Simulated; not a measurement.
# Calculations on Ca₁₆CuF₃₂

## 1. Relaxation

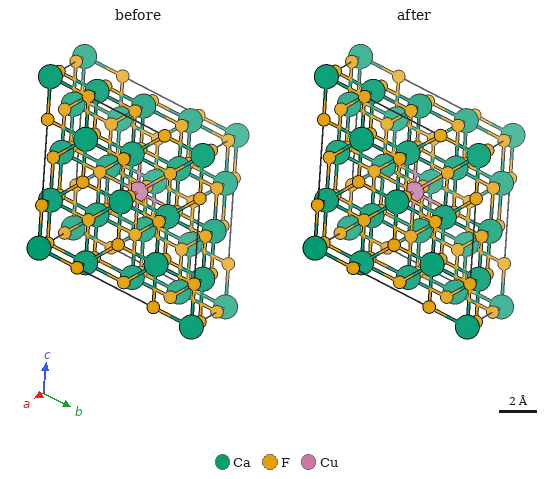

The structure of a defect cell of composition Ca$_{16}$CuF$_{32}$ before (left) and after (right) a relaxation, at one scale.

Style: ball-and-stick. Shown: the cell of the calculation, slightly off an axis.

Case: Cu interstitial, charge +0, atoms relaxed at the host's cell.

These are results of DFT PBE, scalar-relativistic, plane waves, PAW, not measurements.

Input file:
```yaml
crystal:
  lattice:
    - [5.5117620964, -5.5117620964, -5.5117620964]
    - [-5.5117620964, -5.5117620964, 5.5117620964]
    - [-5.5117620964, 5.5117620964, -5.5117620964]
  atoms:
    - { symbol: Ca, position: [0.25, 0.75, 0.0] }
    - { symbol: Ca, position: [0.25, 1.0, 0.75] }
    - { symbol: Ca, position: [0.25, 0.25, 0.5] }
    - { symbol: Ca, position: [0.0, 0.75, 0.25] }
    - { symbol: Ca, position: [0.25, 0.5, 0.25] }
    - { symbol: Ca, position: [1.0, 1.0, 1.0] }
    - { symbol: Ca, position: [0.0, 0.25, 0.75] }
    - { symbol: Ca, position: [0.75, 0.75, 0.5] }
    - { symbol: Ca, position: [0.0, 0.5, 0.5] }
    - { symbol: Ca, position: [0.75, 1.0, 0.25] }
    - { symbol: Ca, position: [0.75, 0.25, 0.0] }
    - { symbol: Ca, position: [0.5, 0.75, 0.75] }
    - { symbol: Ca, position: [0.75, 0.5, 0.75] }
    - { symbol: Ca, position: [0.5, 1.0, 0.5] }
    - { symbol: Ca, position: [0.5, 0.25, 0.25] }
    - { symbol: Ca, position: [0.5, 0.5, 0.0] }
    - { symbol: F, position: [0.0, 0.25, 0.5] }
    - { symbol: F, position: [0.0, 0.5, 0.25] }
    - { symbol: F, position: [0.0, 0.75, 0.0] }
    - { symbol: F, position: [0.75, 0.25, 0.75] }
    - { symbol: F, position: [0.0, 0.0, 0.75] }
    - { symbol: F, position: [0.75, 0.5, 0.5] }
    - { symbol: F, position: [0.75, 0.75, 0.25] }
    - { symbol: F, position: [0.5, 0.25, 0.0] }
    - { symbol: F, position: [0.75, 0.0, 0.0] }
    - { symbol: F, position: [0.5, 0.5, 0.75] }
    - { symbol: F, position: [0.5, 0.75, 0.5] }
    - { symbol: F, position: [0.25, 0.25, 0.25] }
    - { symbol: F, position: [0.5, 0.0, 0.25] }
    - { symbol: F, position: [0.25, 0.5, 0.0] }
    - { symbol: F, position: [0.25, 0.75, 0.75] }
    - { symbol: F, position: [0.25, 0.0, 0.5] }
    - { symbol: F, position: [0.5, 0.75, 0.0] }
    - { symbol: F, position: [0.5, 0.0, 0.75] }
    - { symbol: F, position: [0.5, 0.25, 0.5] }
    - { symbol: F, position: [0.25, 0.75, 0.25] }
    - { symbol: F, position: [0.5, 0.5, 0.25] }
    - { symbol: F, position: [0.25, 0.0, 0.0] }
    - { symbol: F, position: [0.25, 0.25, 0.75] }
    - { symbol: F, position: [0.0, 0.75, 0.5] }
    - { symbol: F, position: [0.25, 0.5, 0.5] }
    - { symbol: F, position: [0.0, 0.0, 0.25] }
    - { symbol: F, position: [0.0, 0.25, 0.0] }
    - { symbol: F, position: [0.75, 0.75, 0.75] }
    - { symbol: F, position: [0.0, 0.5, 0.75] }
    - { symbol: F, position: [0.75, 0.0, 0.5] }
    - { symbol: F, position: [0.75, 0.25, 0.25] }
    - { symbol: F, position: [0.75, 0.5, 0.0] }
    - { symbol: Cu, position: [0.5, 0.5, 0.5], spin: 2.0 }
  host:
    lattice:
      - [0.0, 2.7558810482, 2.7558810482]
      - [2.7558810482, 0.0, 2.7558810482]
      - [2.7558810482, 2.7558810482, 0.0]
    atoms:
      - { symbol: Ca, position: [0.0, 0.0, 0.0] }
      - { symbol: F, position: [0.75, 0.75, 0.75] }
      - { symbol: F, position: [0.25, 0.25, 0.25] }
basis:
  ecutwfc: 420
  xc_grid: 2
kpoints:
  mp_grid: { grid: [2, 2, 2], shift: [0.5, 0.5, 0.5] }
hamiltonian:
  xc: pbe
scf:
  occupations: { method: gaussian, width: 0.01 }
output:
  forces: true
  stress: false
  eigenvalues: true
  populations: true
  charged_corrections:
    defect_position: [0.5, 0.5, 0.5]
    epsilon: [[8.7475, 0.0, 0.0], [0.0, 8.7475, 0.0], [0.0, 0.0, 8.7475]]
  write_density: true
  write_potential: true
  elf: true
  volumetric_format: npy
magnetization:
  spin_polarized: true
relax:
  adjacent_minimum: "off"
  f_tol: 0.025
  max_steps: 45
```

Run as
```bash
dft run input.yaml --threads 4 --pin off --max-ram 6144MiB --backend cpu --events-out ev --progress --plain --runs-dir out
```

Q: Summarise the run.

A: The largest moves, 0.097 Å, are those of 8 atoms (F22, F26, F27, F28 and others). F28 goes along [−1 −1 −1]. Largest moves by element: F 0.097 Å, Ca 0.080 Å. Cu stays in place. The cell stays as it was. Some distances before and after: Ca14–F27 2.387 → 2.289 Å, F22–Cu49 2.387 → 2.484 Å, Ca12–Cu49 2.756 → 2.836 Å, Ca12–F26 2.387 → 2.465 Å. The energy falls by 0.424 eV per cell of the calculation in 2 accepted moves (3 points after the start). Largest force component: 0.6 eV/Å at the start, 0.023 eV/Å at the end. 1 step only repeated the SCF at the same geometry. Cost: 51 s on 4 threads of Intel(R) Xeon(R) Platinum 8375C CPU @ 2.90GHz (Ice Lake), on a shared host, peak memory 2.7 GiB.

## 2. Relaxation

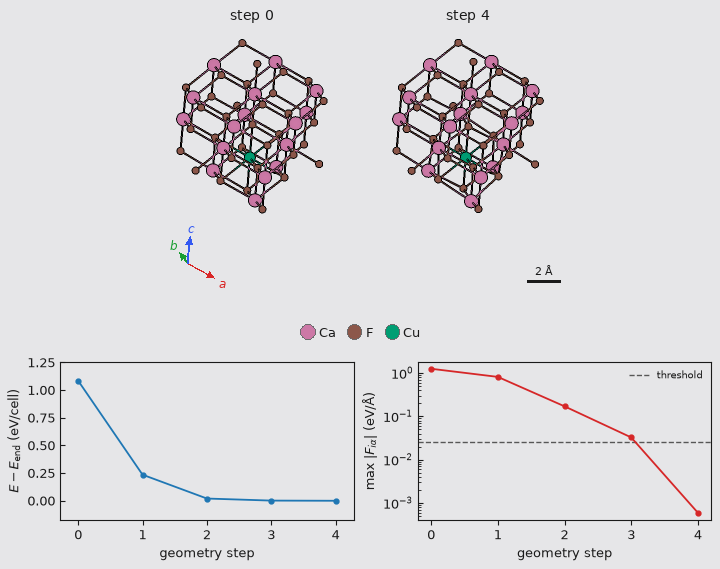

First and last geometry of a relaxation of a defect cell of composition Ca$_{16}$CuF$_{32}$ (cell charge +1), with the history of the run. Style: ball-and-stick. Shown: the atoms within 5.8 Å of the atom that moves most (axes of the cell of the calculation), slightly off an axis.

Case: Cu interstitial, charge +1, atoms relaxed at the host's cell.

Level of theory: DFT PBE, scalar-relativistic, plane waves, PAW. Set-up: plane-wave cutoff 420 eV; k-point mesh 2 × 2 × 2; occupations gaussian; smearing width 0.01 eV; mesh shifted by (0.5, 0.5, 0.5); collinear spin; atoms relaxed in a fixed cell; force threshold 0.025 eV/Å; at most 45 steps.

Did the run converge, and what did it change?

Answer. It converged. Over 4 geometry steps the energy falls by 1.085 eV per cell of the calculation. The largest force component goes from 1.3 to 0.00059 eV/Å. The largest moves, 0.15 Å, are those of F atoms. Largest moves by element: F 0.15 Å, Ca 0.06 Å. Cu stays in place. The cell doesn't change. Near-neighbour distances that change, for instance: Cu–F 2.484 → 2.334 Å, Ca–F 2.289 → 2.439 Å, Ca–Cu 2.836 → 2.891 Å, Ca–F 2.352 → 2.322 Å. Bond angles that change, for instance: Ca–F–Ca 110.1° → 105.7°, Ca–F–Ca 108.8° → 112.9°. The program noted that the starting moments weren't kept. The run took 59 s on 4 threads of Intel(R) Xeon(R) Platinum 8375C CPU @ 2.90GHz (Ice Lake), on a shared host, peak memory 2.7 GiB.

```tsv
step	E − E(0), meV/atom	largest force component, eV/Å
0	0.00	1.2537
1	-17.33	0.8140
2	-21.72	0.1703
3	-22.10	0.0326
4	-22.14	0.0006
```

Limits of the set-up: the cell is charged, on a uniform background, and energies carry no finite-size correction.

## 3. Defect

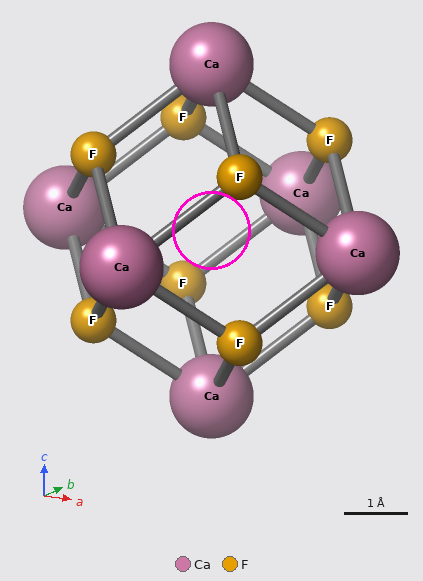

Perfect CaF₂. The picture is a ball-and-stick view of the atoms within 3.8 Å of one point, seen from a free direction.

The calculation used DFT PBE, scalar-relativistic, plane waves, PAW. (plane-wave cutoff 420 eV; k-point mesh 2 × 2 × 2; occupations gaussian; smearing width 0.01 eV; mesh shifted by (0.5, 0.5, 0.5); collinear spin) The cell is small and the k-mesh coarse, so the numbers are rough. The axes drawn are those of the host's conventional cell.

An extra copper atom is put between the host's atoms (an interstitial) at the ringed place, in charge state 0. The supercell has 48 sites, and the atoms are relaxed at the host's cell.

Q: How do the neighbours respond?

A: The Cu atom starts with 8 F at 2.39 Å, 6 Ca at 2.76 Å around its place and ends with 8 F at 2.48 Å, 6 Ca at 2.84 Å. Of the host's atoms, a fluorine atom moves furthest from its site, by 0.10 Å. The cell's net moment is 1.00 μB. Relaxing the atoms from the host's sites lowers the energy by 0.42 eV. At a tolerance of 0.02 Å the relaxed supercell has space group Im-3m.

The relaxed defect, seen from the same direction:

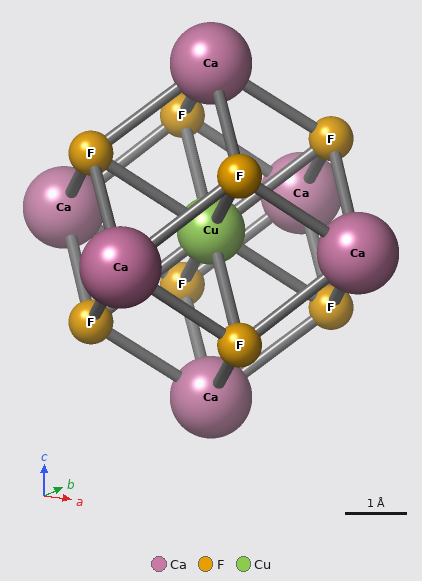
